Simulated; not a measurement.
Consider Ge.

Input

```
crystal:
  lattice:
    - [1.4679416364, -2.5596219381, 0.0]
    - [1.4679416364, 2.5596219381, 0.0]
    - [0.0, 0.0, 4.6637015279]
  atoms:
    - { symbol: Ge, position: [0.33344663, 0.66655337, 0.25] }
    - { symbol: Ge, position: [0.66655337, 0.33344663, 0.75] }
hamiltonian:
  xc: pbe0
  pseudopotentials: { kind: paw }
kpoints:
  mp_grid: { grid: [6, 6, 4] }
scf:
  occupations: { method: fermi_dirac, width: 0.05 }
output:
  forces: true
  stress: true
  eigenvalues: true
  write_density: true
  write_potential: true
  elf: true
  volumetric_format: npy
```

Below, planes, directions and counts refer to the conventional cell (a = 2.94 Å, b = 5.12 Å, c = 4.66 Å, α = 90.00°, β = 90.00°, γ = 90.00°).

Space group Cmcm; a cell that goes back to a database of computed crystals (as listed there, or changed since), not necessarily the ambient phase; computed pressure about 4 GPa in this cell.

Method: Kohn-Sham DFT of a periodic cell, PBE0, built-in PAW.

Q: What can the converged valence pseudo-density and electron localisation function tell about the bonding?

A: Ge–Ge (2.94 Å): the density is about 0.21 e/Å³ at the midpoint; the ELF is about 0.40 at the midpoint.

Q: Does the calculation give a band gap?

A: It is gapless in this calculation (a metal or semimetal).

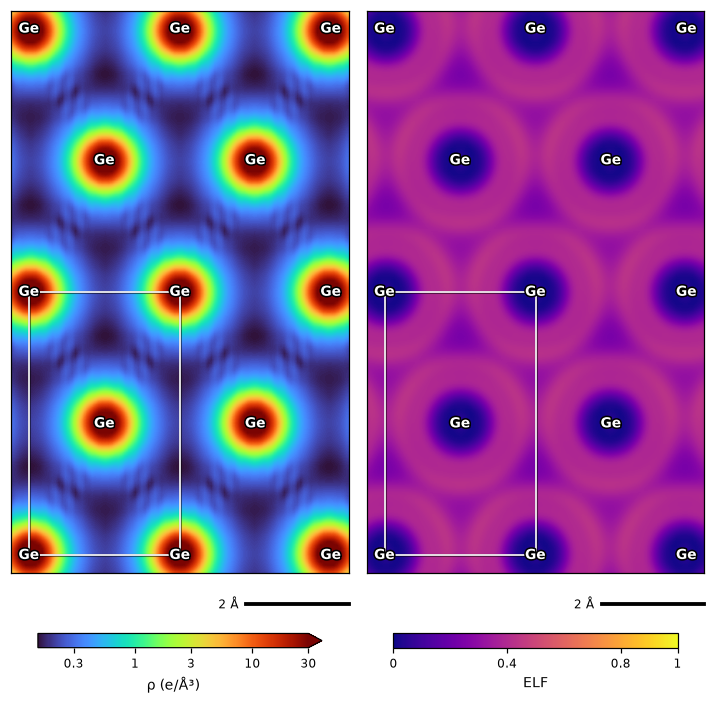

Computed valence pseudo-density and electron localisation function on the (001) plane of the conventional cell, in this order. 

In a PAW calculation such maps are meaningful between the atoms, not at the nuclei.

A run of the PBE0 single point behind this (2 atoms in its input) needed 36 s (wall time) on 2 threads of Intel Xeon at 2.7 GHz, with a peak memory of 0.93 GiB. Launch command: `dft run input.yaml --threads 2 --pin off --max-ram 5632MiB --backend cpu --events-out ev --progress --plain --runs-dir out`. The host was shared, and the program was a development build.
